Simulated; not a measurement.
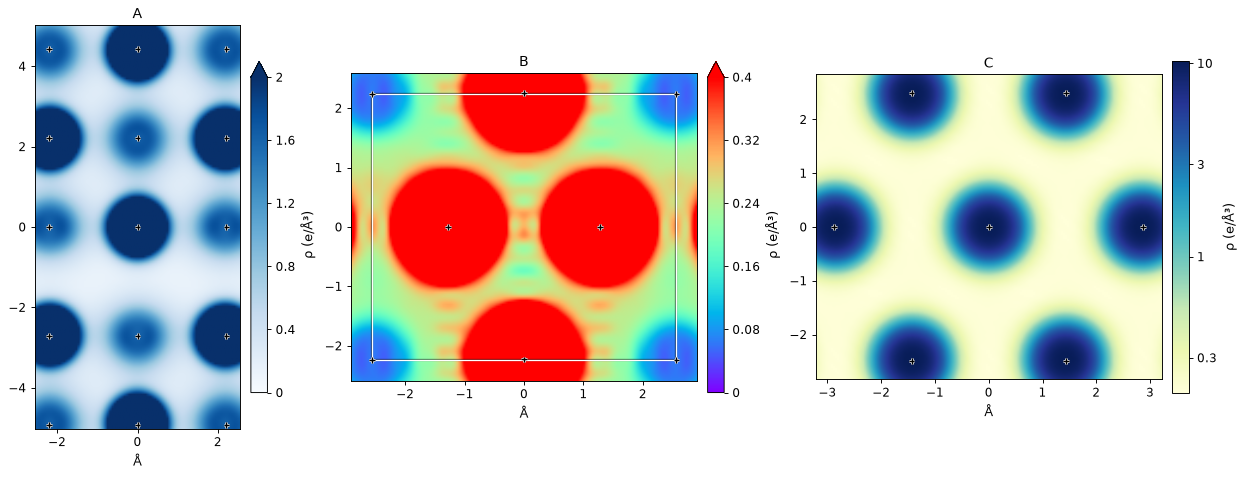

The valence pseudo-density of 3 systems, each on a plane through atoms (crosses mark nuclei in the plane).

Computed with an electronic-structure code, DFT r2SCAN, scalar-relativistic, plane waves, PAW.

System 1: Ta4C3, the (010) plane of the conventional cell. Space group P4mm; a cell that goes back to a database of computed crystals (as listed there, or changed since), not necessarily the ambient phase; not relaxed (largest force 1.5 eV/Å); computed pressure about −9 GPa in this cell.

```
Ta C
1.0
     0.00000   -4.42479    0.00000
     0.00000    0.00000   -4.42479
     9.34959    0.00000    0.00000
Ta C
8 6
Direct
  0.50000 0.50000 0.82821
  0.50000 0.50000 0.35495
  0.00000 0.50000 0.11832
  0.00000 0.50000 0.59158
  0.50000 0.00000 0.11832
  0.50000 0.00000 0.59158
  0.00000 0.00000 0.35495
  0.00000 0.00000 0.82821
  0.00000 0.00000 0.11832
  0.00000 0.00000 0.59158
  0.50000 0.00000 0.82821
  0.50000 0.00000 0.35495
  0.00000 0.50000 0.35495
  0.00000 0.50000 0.82821
```

System 2: Ti, the (001) plane of the conventional cell. Space group P-1; computed pressure about 4 GPa in this cell; computed without spin polarisation.

System 3: AlCu3, the (100) plane of the conventional cell. Space group Pmmn; a cell that goes back to a database of computed crystals (as listed there, or changed since), not necessarily the ambient phase; computed without spin polarisation.

```
CELL_PARAMETERS angstrom
4.18817 0.00000 0.00000
0.00000 5.12997 0.00000
0.00000 0.00000 4.48507
ATOMIC_POSITIONS crystal
Al 0.00000 0.00000 0.66446
Al 0.50000 0.50000 0.33554
Cu 0.00000 0.50000 0.66717
Cu 0.50000 0.00000 0.33283
Cu 0.00000 0.25090 0.16382
Cu 0.00000 0.74910 0.16382
Cu 0.50000 0.24910 0.83618
Cu 0.50000 0.75090 0.83618
```

Q: Match each panel to its system.

A: Panel A is system 1, Ta4C3: the plane holds Ta and C. Ta–C (2.21 Å): ρ at the midpoint is about 0.58 e/Å³. Panel B is system 3, AlCu3: the plane holds Al and Cu. Cu–Cu (2.56 Å): the density is about 0.3 e/Å³ at the midpoint. Panel C is system 2, Ti: the plane holds Ti. Ti–Ti (2.87 Å): the density is about 0.2 e/Å³ at the midpoint.

Wall time of the runs: r2SCAN single point (2 runs, 6 to 14 atoms), 39 s to 3.5 min each on 2 threads of virtual AMD Turin (Zen 5); r2SCAN cell relaxation (8 atoms), 5.7 min on 2 threads of Arm Neoverse V2. Launch command: `dft run input.yaml --threads 2 --pin off --max-ram 5120MiB --backend cpu --events-out ev --progress --plain --runs-dir out`. Each time covers all that its run computed. The hosts were shared, so the times are rough. The program was a development build.
